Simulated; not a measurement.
**PtSe₂: a changed input and its effect**

System: PtSe₂ (3 atoms in the cell).
Method of run A: DFT PBE+U, scalar-relativistic, plane waves, PAW, Ueff = 8 eV on Pt atom 1 d, spin-polarised.

The structure derives from an entry of the Crystallography Open Database. Text and figures count atoms from 1; the logs count them from 0 in places.

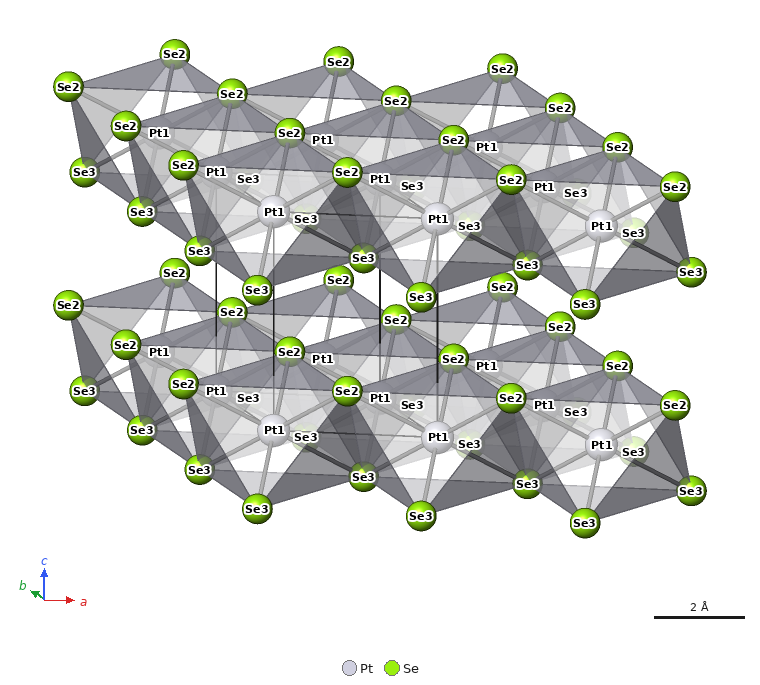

The structure (polyhedral view of the cell of the calculation, repeated 2 × 2 × 1, seen slightly off an axis; polyhedra are completed across the faces of the cell; atoms are numbered from 1 in the order of the input).

### The input, run A
```yaml
crystal:
  lattice:
    - [3.72400029, 0.0, 0.0]
    - [-1.86200015, 3.22507886, 0.0]
    - [0.0, 0.0, 5.06199958]
  atoms:
    - { symbol: Pt, position: [0.0, 0.0, 0.0], spin: 5.0 }
    - { symbol: Se, position: [0.3333333333, 0.6666666667, 0.25] }
    - { symbol: Se, position: [0.6666666667, 0.3333333333, 0.75] }
basis:
  ecutwfc: 420
  ecutrho_ratio: 4
kpoints:
  mp_grid: { grid: [6, 6, 4] }
hamiltonian:
  xc: pbe
  hubbard:
    sites:
      - { site: 0, l: d, u_eff: 8.0, starting_ns: [{ spin: up, occupation_matrix: s0up }, { spin: down, occupation_matrix: s0down }] }
    occupation_matrices:
      s0up:
        matrix:
          - [0.97, 0.0, 0.0, 0.0, 0.0]
          - [0.0, 0.97, 0.0, 0.0, 0.0]
          - [0.0, 0.0, 0.97, 0.0, 0.0]
          - [0.0, 0.0, 0.0, 0.97, 0.0]
          - [0.0, 0.0, 0.0, 0.0, 0.97]
      s0down:
        matrix:
          - [0.02, 0.0, 0.0, 0.0, 0.0]
          - [0.0, 0.02, 0.0, 0.0, 0.0]
          - [0.0, 0.0, 0.02, 0.0, 0.0]
          - [0.0, 0.0, 0.0, 0.02, 0.0]
          - [0.0, 0.0, 0.0, 0.0, 0.02]
    ns_hold: until_converged
scf:
  occupations: { method: gaussian, width: 0.05 }
  lower_state_search: "off"
  max_iter: 150
output:
  forces: true
  stress: true
  eigenvalues: true
  populations: true
  hubbard: { sites: [{ site: 0, l: d }] }
magnetization:
  spin_polarized: true
```

Launched with:
```bash
dft run input.yaml --threads 2 --pin off --max-ram 3072MiB --backend cpu --events-out ev --progress --plain --runs-dir out
```

Hardware: 2 threads of AMD EPYC (Zen 4), 64 GiB of memory available, shared host.

### Output, shortened to warnings, some set-up lines, iterations and results (run A)
```
WARN: the starting moments were not kept: the SCF closed with an absolute magnetisation of 1.6e-5 μB, where they sum to 5 μB in size (1 site). That is at most 0.1 of that sum. Measured as dr2_m measures the in/out step, that magnetisation stands 3.6e-11 eV from none, at or under the dr2_threshold of 1.0e-7 eV: it is no larger than a step whose dr2_m would equal this threshold. The system may hold …
Basis set: ecut = 420 eV, 1205 PW (Γ), exchange–correlation on 50×50×72 points (8 copies of the dense FFT grid, shifted against one another)
Symmetry: 12 space group operations
k-points: 24 of 144
Initial density: superposition of atomic densities (chi_scale 0.1, normalization cell)
[...]
SCF iter   1: F=—  HF=-23449.362536 eV  |F-HF|=—  |Δ(HF+E_count)|=         —  Δρ=1.29e-1 (↑1.29e-1 ↓6.04e-2)  dr2=2.61e1  dr2_m=2.72e0  M=4.000 μB ∫|m|=4.016 μB  β_m=0.30  …
SCF iter   2: F=—  HF=-23445.626761 eV  |F-HF|=—  |Δ(HF+E_count)|=    3.74e0  Δρ=8.88e-2 (↑8.88e-2 ↓4.38e-2)  dr2=9.32e0  dr2_m=1.72e0  M=3.707 μB ∫|m|=3.727 μB  β_m=0.30  …
SCF iter   3: F=—  HF=-23445.786902 eV  |F-HF|=—  |Δ(HF+E_count)|=   1.60e-1  Δρ=1.25e-1 (↑5.86e-2 ↓1.25e-1)  dr2=6.62e0  dr2_m=4.34e0  M=0.923 μB ∫|m|=1.415 μB  β_m=0.30  …
SCF iter   4: F=—  HF=-23445.496380 eV  |F-HF|=—  |Δ(HF+E_count)|=   2.91e-1  Δρ=4.80e-2 (↑4.80e-2 ↓3.00e-2)  dr2=1.05e0  dr2_m=7.52e-1  M=2.152 μB ∫|m|=2.293 μB  β_m=0.30  …
SCF iter   5: F=—  HF=-23445.625582 eV  |F-HF|=—  |Δ(HF+E_count)|=   1.29e-1  Δρ=5.83e-2 (↑3.29e-2 ↓5.83e-2)  dr2=1.14e0  dr2_m=1.11e0  M=1.165 μB ∫|m|=1.658 μB  β_m=0.30  …
[... 26 lines ...]
SCF iter  32: F=—  HF=-23458.737433 eV  |F-HF|=—  |Δ(HF+E_count)|=   1.77e-5  Δρ=4.56e-5 (↑4.56e-5 ↓4.47e-5)  dr2=1.25e-6  dr2_m=9.78e-7  M=0.003 μB ∫|m|=0.004 μB  β_m=0.99  …
SCF iter  33: F=-23458.737437 eV  HF=-23458.737437 eV  |F-HF|=1.21e-7  |Δ(HF+E_count)|=   4.23e-6  Δρ=1.06e-5 (↑9.50e-6 ↓1.06e-5)  dr2=6.26e-8  dr2_m=4.11e-8  M=0.001 μB …
SCF iter  34: F=-23458.737437 eV  HF=-23458.737437 eV  |F-HF|=6.46e-9  |Δ(HF+E_count)|=   2.54e-7  Δρ=2.31e-6 (↑2.07e-6 ↓2.31e-6)  dr2=9.88e-9  dr2_m=9.84e-10  M=0.000 μB …
SCF iter  35: F=-23458.737437 eV  HF=-23458.737437 eV  |F-HF|=3.49e-10  |Δ(HF+E_count)|=   2.58e-9  Δρ=8.10e-7 (↑7.20e-7 ↓8.10e-7)  dr2=1.14e-9  dr2_m=4.60e-11  M=0.000 μB …
SCF 1 converged in 35 iterations: F = -23458.737437 eV  dr2 = 1.14e-9
SCF converged after 35 iterations
Magnetization: 0.0000 μB (25.0000 up, 25.0000 down)
Absolute magnetization: 0.0000 μB (∫|ρ↑−ρ↓|, with the PAW one-centre terms)
Spin contamination: 0.0000 ħ² per cell (⟨S²⟩ above its minimum at these occupations)
Per-site moments (μB) at R_I (Å): [(-2.3154991105914484e-6, 1.029120625290356), (3.5114808467780764e-6, 1.029120625290356), (3.5114808470312626e-6, 1.029120625290356)]
Free energy (F): -23458.737437 eV
Harris-Foulkes:  -23458.737437 eV  (|F-HF|=3.49e-10)
Internal energy: -23458.735644 eV  (E = F + TS)
E sigma→0 (E₀):  -23458.736540 eV
Entropy (-TS):   -0.001793 eV (-0.598 meV/atom)
Fermi energy:    12.923959 eV
--- Per-component energies (eV) ---
  E_band       = -978.153023
  E_kinetic    = 879.939367
  E_local      = -6806.033560  (includes V_loc(G=0)·N_el)
  E_nonlocal   = -987.810605
  E_hartree    = 3161.011401
  E_xc         = -471.451144
  E_vxc        = -500.958653  (∫ρ·V_xc dr)
  E_hubbard    = 3.214622  (on-site DFT+U / exact-exchange correction)
  E_vhub       = -29.480740  (the Hubbard potential's part of the band-sum identity)
  E_paw        = -13279.669411  (= ΣΔE_a)
  E_vpaw       = 144.169774  (= ΣTr[D̂ρ^β])
  E_aug_tail   = -0.000983  (compensation charges beyond the density's cutoff)
  E_ewald      = -5957.935330
  E_smearing   = -0.001793  (= −TS)
  E_closure    = -0.000000  (closes the sum)
  Σ components = -23458.737437   (vs F -23458.737437, Δ=0.00e0)
--- Specified on-site occupations, and those of the state reported ---
  electrons in the specified blocks: 4.9500 specified, 8.9775 found
  site 0 (l=d) ↓: largest change of an orbital's occupation 0.9655; electrons 0.1000 specified, 4.4888 found; spectral distance 1.9772
  site 0 (l=d) ↑: largest change of an orbital's occupation 0.2032; electrons 4.8500 specified, 4.4887 found; spectral distance 0.2885
--- Forces (eV/Å), atoms counted from 1 ---
  atom   1  Pt     0.00000000    -0.00000000     0.00000000
  atom   2  Se    -0.00000000    -0.00000000     0.87126713
  atom   3  Se     0.00000000     0.00000000    -0.87126713
  max |Σ_I F_I| component: 4.21e-30 eV/Å
--- Stress (GPa, compression-positive) ---
        9.184994       0.000000      -0.000000
        0.000000       9.184994      -0.000000
       -0.000000      -0.000000       5.908094
  P = ⅓ Tr σ = 8.0927 GPa (80.927 kbar)
Occupation matrices written to [file]
--- Löwdin populations: 3 sites ---
  site symbol       q [e]    m [muB]
     0     Pt     17.6864    -0.0000
     1     Se     16.0653     0.0000
     2     Se     16.0653     0.0000
  spilling = 0.003659 (of n_electrons = 50.000000)
--- Occupation matrices: 1 shell (run DFT+U table (all-electron-ortho-atomic); ε = 3.29e-4) ---
  Pt0 d_5D: site group D3d (-3m)
[...]
```

The input of run B differs as follows (lines with − go, lines with + come):
```diff
-    - { symbol: Pt, position: [0.0, 0.0, 0.0], spin: 5.0 }
+    - { symbol: Pt, position: [0.0, 0.0, 0.0], spin: 4.0 }
-          - [0.02, 0.0, 0.0, 0.0, 0.0]
+          - [0.73413, 0.0, 0.0, 0.41042, 0.0]
-          - [0.0, 0.0, 0.0, 0.02, 0.0]
+          - [0.41042, 0.0, 0.0, 0.25587, 0.0]
```

Predict how the results change.

The energy is the same within 0.01 meV per atom. The irreducible k-points go from 24 to 47. On the same kind of shared host run B took about 1.6 times as long.

### Output, shortened to warnings, some set-up lines, iterations and results (run B)
```
Warning: crystal.symmetry: narrowed to the stabiliser of the occupation matrices — unitary ops 12 → 4; lowered by the specified shell (site 0, l: d); largest admitted image defect 1.3e-9, smallest excluded 6.2e-1 — at a splitting's scale: the group the occupation matrices' own texture admits
WARN: the starting moments were not kept: the SCF closed with an absolute magnetisation of 1.7e-5 μB, where they sum to 4 μB in size (1 site). That is at most 0.1 of that sum. Measured as dr2_m measures the in/out step, that magnetisation stands 7.0e-11 eV from none, at or under the dr2_threshold of 1.0e-7 eV: it is no larger than a step whose dr2_m would equal this threshold. The system may hold …
WARN: hamiltonian.hubbard: on 1 of 2 specified blocks the occupation matrix of this SCF's result fails the test of the specified filling. At site 0 ↓ (sites count from 0 in the list of atoms of the cell that this SCF solves) the least filled combination of the orbitals specified full has occupation 0.964, and the fullest combination of the orbitals specified empty has occupation 0.986; the …
Basis set: ecut = 420 eV, 1205 PW (Γ), exchange–correlation on 50×50×72 points (8 copies of the dense FFT grid, shifted against one another)
Symmetry: 4 space group operations
k-points: 47 of 144
Initial density: superposition of atomic densities (chi_scale 0.1, normalization cell)
[...]
SCF iter   1: F=—  HF=-23452.377757 eV  |F-HF|=—  |Δ(HF+E_count)|=         —  Δρ=1.01e-1 (↑1.01e-1 ↓7.22e-2)  dr2=2.24e1  dr2_m=1.58e0  M=3.924 μB ∫|m|=3.938 μB  β_m=0.30  …
SCF iter   2: F=—  HF=-23449.326762 eV  |F-HF|=—  |Δ(HF+E_count)|=    3.05e0  Δρ=6.99e-2 (↑6.99e-2 ↓4.50e-2)  dr2=6.21e0  dr2_m=1.16e0  M=2.981 μB ∫|m|=2.998 μB  β_m=0.30  …
SCF iter   3: F=—  HF=-23448.951550 eV  |F-HF|=—  |Δ(HF+E_count)|=   3.75e-1  Δρ=8.36e-2 (↑4.67e-2 ↓8.36e-2)  dr2=1.89e0  dr2_m=2.20e0  M=1.127 μB ∫|m|=1.622 μB  β_m=0.30  …
SCF iter   4: F=—  HF=-23449.069499 eV  |F-HF|=—  |Δ(HF+E_count)|=   1.18e-1  Δρ=3.76e-2 (↑3.76e-2 ↓2.72e-2)  dr2=5.53e-1  dr2_m=5.10e-1  M=1.831 μB ∫|m|=2.117 μB  β_m=0.30  …
SCF iter   5: F=—  HF=-23449.083829 eV  |F-HF|=—  |Δ(HF+E_count)|=   1.43e-2  Δρ=2.83e-2 (↑2.83e-2 ↓2.28e-2)  dr2=5.22e-2  dr2_m=3.61e-1  M=1.619 μB ∫|m|=1.958 μB  β_m=0.30  …
[... 21 lines ...]
SCF iter  27: F=—  HF=-23458.737436 eV  |F-HF|=—  |Δ(HF+E_count)|=   5.30e-6  Δρ=2.17e-5 (↑2.09e-5 ↓2.17e-5)  dr2=1.74e-7  dr2_m=2.13e-7  M=0.001 μB ∫|m|=0.002 μB  β_m=0.99  …
SCF iter  28: F=-23458.737437 eV  HF=-23458.737437 eV  |F-HF|=2.71e-9  |Δ(HF+E_count)|=   5.34e-7  Δρ=9.48e-6 (↑9.48e-6 ↓8.42e-6)  dr2=1.77e-8  dr2_m=4.14e-8  M=0.001 μB …
SCF iter  29: F=-23458.737437 eV  HF=-23458.737437 eV  |F-HF|=3.50e-9  |Δ(HF+E_count)|=   1.05e-7  Δρ=2.45e-6 (↑2.30e-6 ↓2.45e-6)  dr2=8.96e-9  dr2_m=1.69e-9  M=0.000 μB …
SCF iter  30: F=-23458.737437 eV  HF=-23458.737437 eV  |F-HF|=1.75e-10  |Δ(HF+E_count)|=   4.69e-9  Δρ=3.41e-7 (↑3.41e-7 ↓3.03e-7)  dr2=8.72e-11  dr2_m=3.89e-11  M=-0.000 μB …
SCF 1 converged in 30 iterations: F = -23458.737437 eV  dr2 = 8.72e-11
SCF converged after 30 iterations
Magnetization: -0.0000 μB (25.0000 up, 25.0000 down)
Absolute magnetization: 0.0000 μB (∫|ρ↑−ρ↓|, with the PAW one-centre terms)
Spin contamination: 0.0000 ħ² per cell (⟨S²⟩ above its minimum at these occupations)
Per-site moments (μB) at R_I (Å): [(-8.473828791942753e-6, 1.029120625290356), (2.667691556552027e-6, 1.029120625290356), (2.6676915569256018e-6, 1.029120625290356)]
Free energy (F): -23458.737437 eV
Harris-Foulkes:  -23458.737437 eV  (|F-HF|=1.75e-10)
Internal energy: -23458.735644 eV  (E = F + TS)
E sigma→0 (E₀):  -23458.736540 eV
Entropy (-TS):   -0.001793 eV (-0.598 meV/atom)
Fermi energy:    12.923959 eV
--- Per-component energies (eV) ---
  E_band       = -978.153679
  E_kinetic    = 879.939354
  E_local      = -6806.033783  (includes V_loc(G=0)·N_el)
  E_nonlocal   = -987.811301
  E_hartree    = 3161.011654
  E_xc         = -471.451162
  E_vxc        = -500.958671  (∫ρ·V_xc dr)
  E_hubbard    = 3.214622  (on-site DFT+U / exact-exchange correction)
  E_vhub       = -29.480753  (the Hubbard potential's part of the band-sum identity)
  E_paw        = -13279.668714  (= ΣΔE_a)
  E_vpaw       = 144.169519  (= ΣTr[D̂ρ^β])
  E_aug_tail   = -0.000983  (compensation charges beyond the density's cutoff)
  E_ewald      = -5957.935330
  E_smearing   = -0.001793  (= −TS)
  E_closure    = -0.000000  (closes the sum)
  Σ components = -23458.737437   (vs F -23458.737437, Δ=0.00e0)
--- Specified on-site occupations, and those of the state reported ---
  electrons in the specified blocks: 5.9000 specified, 8.9775 found
  site 0 (l=d) ↓: largest change of an orbital's occupation 0.9655; electrons 1.0500 specified, 4.4888 found; spectral distance 1.7255
  site 0 (l=d) ↑: largest change of an orbital's occupation 0.2032; electrons 4.8500 specified, 4.4887 found; spectral distance 0.2885
--- Forces (eV/Å), atoms counted from 1 ---
  atom   1  Pt     0.00000000     0.00000000     0.00000000
  atom   2  Se    -0.00000000     0.00000133     0.87126805
  atom   3  Se     0.00000000    -0.00000133    -0.87126805
  max |Σ_I F_I| component: 2.12e-22 eV/Å
--- Stress (GPa, compression-positive) ---
        9.185014      -0.000000      -0.000000
       -0.000000       9.185026       0.000006
       -0.000000       0.000006       5.908101
  P = ⅓ Tr σ = 8.0927 GPa (80.927 kbar)
Occupation matrices written to [file]
--- Löwdin populations: 3 sites ---
  site symbol       q [e]    m [muB]
     0     Pt     17.6864    -0.0000
     1     Se     16.0653     0.0000
     2     Se     16.0653     0.0000
  spilling = 0.003659 (of n_electrons = 50.000000)
--- Occupation matrices: 1 shell (run DFT+U table (all-electron-ortho-atomic); ε = 4.61e-4) ---
  Pt0 d_5D: site group D3d (-3m)
[...]
```

### The two runs side by side

```tsv
quantity	run A	run B
outcome	converged	converged
free energy per atom (eV)	−7819.5791	−7819.5791
energy per atom, smearing taken to zero (eV)	−7819.5788	−7819.5788
gap on the mesh (eV)	0.00	0.00
net moment of the cell (μB)	0.00	0.00
absolute moment of the cell (μB)	0.00	0.00
pressure (GPa)	8.09	8.09
largest force (eV/Å)	0.871	0.871
irreducible k-points	24	47
plane waves at Γ	1205	1205
wall time (shared host)	6.2 s	10 s
```

For both runs: Spin–orbit coupling is left out, which matters for Pt. The cell is under a pressure of 8.1 GPa at this level, so it is not at its volume of zero pressure. For run A: Warnings: starting moments were lost or changed; the typed occupations were not kept. For run B: Warnings: starting moments were lost or changed; the typed occupations were not kept; the occupation matrices lower the symmetry.
